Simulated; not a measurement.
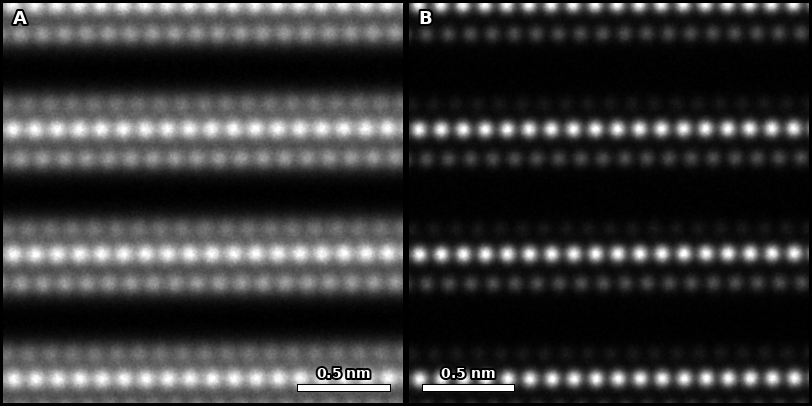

Two simulated images of the same area of HfSeS (P3m1, No. 156) along [310], with a probe of 0.70 Å. One is incoherent Z contrast (Z^1.7 per atom), the other the projected potential of neutral atoms blurred by the probe (iDPC-like, thin sample). Brightness is counted from the darkest point of the image. Shot noise was added. Structure: the geometry relaxed with DFT PBE, scalar-relativistic, plane waves, PAW.

### Which panel is which, and how can one tell?

B is the Z-contrast image and A the potential image. The columns of 1 S per repeat reach about 8 % of the brightest peak (1 Hf) in B but about 44 % in A, mainly since the potential grows much more slowly with atomic number.

A run of the PBE cell relaxation behind this (3 atoms in its input) took 79 s (wall time) on one thread (processor not recorded). The program was a development build.
